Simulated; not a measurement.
# BN: what the fields show

Input file:

```
crystal:
  lattice:
    - [2.5545800962, 0.0, 0.0]
    - [-1.2772900481, 2.2123312593, 0.0]
    - [0.0, 0.0, 4.2245145363]
  atoms:
    - { symbol: B, position: [0.6666666667, 0.3333333333, 0.9998058548] }
    - { symbol: B, position: [0.3333333333, 0.6666666667, 0.4998058548] }
    - { symbol: "N", position: [0.6666666667, 0.3333333333, 0.6251941452] }
    - { symbol: "N", position: [0.3333333333, 0.6666666667, 0.1251941452] }
basis:
  ecutwfc: 420
kpoints:
  mp_grid: { grid: [12, 12, 6] }
  band_path:
    path:
      - [[0.0, 0.0, 0.0], [0.5, 0.0, 0.0], [0.33333333, 0.33333333, 0.0], [0.0, 0.0, 0.0], [0.0, 0.0, 0.5], [0.5, 0.0, 0.5], [0.33333333, 0.33333333, 0.5], [0.0, 0.0, 0.5]]
      - [[0.5, 0.0, 0.5], [0.5, 0.0, 0.0]]
      - [[0.33333333, 0.33333333, 0.5], [0.33333333, 0.33333333, 0.0]]
    npoints: 14
hamiltonian:
  xc: pbe
scf:
  occupations: { method: gaussian, width: 0.02 }
  n_extra_bands: 10
output:
  forces: true
  stress: true
  eigenvalues: true
  populations: true
  dos: { projected: true, de: 0.02, nscf_kmesh: { grid: [18, 18, 9] } }
  bader: true
  write_density: true
  write_potential: true
  elf: true
  volumetric_format: npy
```

Run with:

```sh
dft run input.yaml --threads 1 --pin off --max-ram 2560MiB --backend cpu --events-out ev --progress --plain --runs-dir out
```

Below, planes, directions and counts refer to the conventional cell (a = 2.55 Å, b = 2.55 Å, c = 4.22 Å, α = 90.00°, β = 90.00°, γ = 120.00°).

Space group P6₃mc; a cell that goes back to a database of computed crystals (as listed there, or changed since), not necessarily the ambient phase.

Method: DFT PBE, scalar-relativistic, plane waves, PAW.

The density is the valence pseudo-density of a PAW calculation; it isn't the true density close to the nuclei.

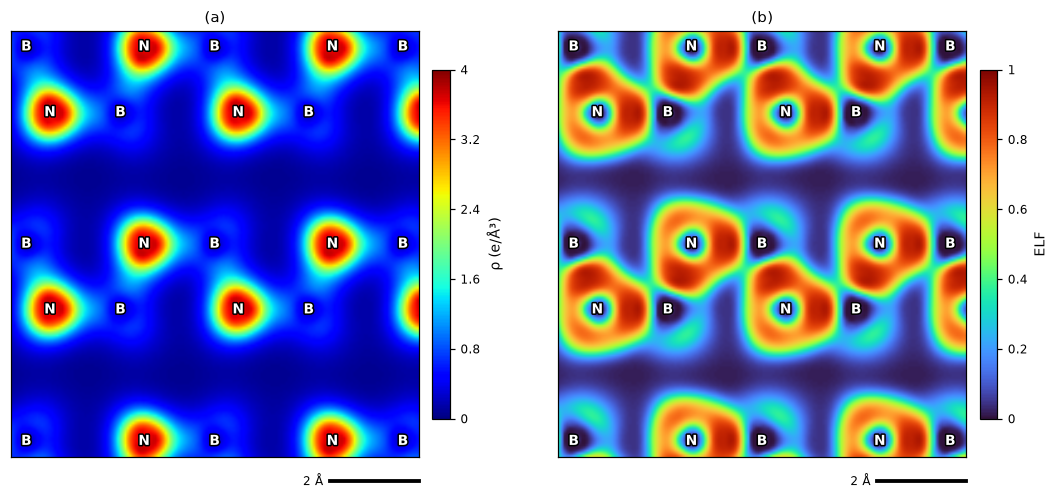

Figure 1. (a) valence pseudo-density; (b) ELF on the (110) plane of the conventional cell.

Q: Interpret the plot.

A: The section cuts through B and N sites.
B–N (1.57 Å): ρ is about 1.4 e/Å³ halfway; the ELF peaks at about 0.95 between the atoms; a polar covalent bond.
Between the atoms the lowest density in this plane is 0.06 e/Å³.

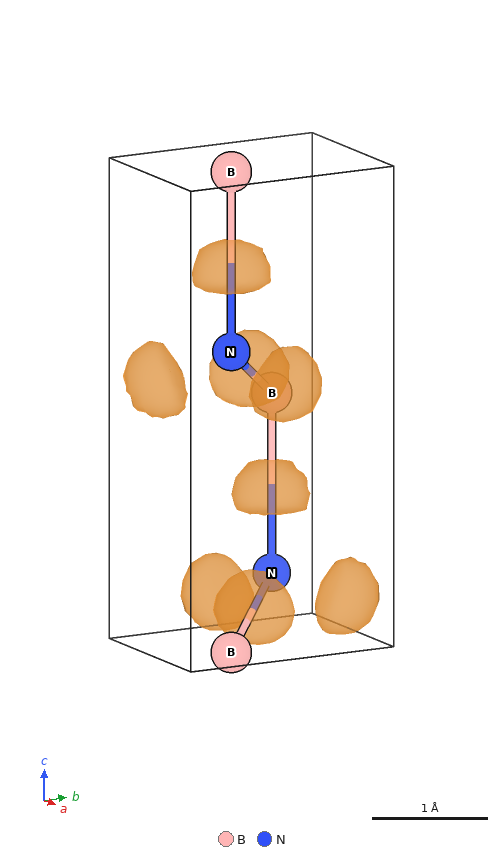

Figure 2. Isosurface of the ELF at 0.85 (orange), seen slightly off an axis. Core shells and regions of very low density are left out. Sticks mark near contacts.

Q: Describe the localisation domains.

A: The surface consists of eight regions between bonded B–N atoms (shared pairs), counted in one cell of 4 atoms. Regions shared between cells count once.

Q: Does the calculation give a band gap?

A: It is gapped, with a Kohn–Sham gap of 5.2 eV on the k-point mesh (the band edges may lie off the mesh, which would make the gap smaller).

Q: How much charge does the calculation move between the atoms?

A: Electrons move from B towards N. Bader charges: B +2.16 and N −2.16 e.

Cost: the PBE single point behind this (4 atoms in its input) took 36 s of wall time on one thread of Arm Neoverse V2. The host was shared, and the program was a development build.
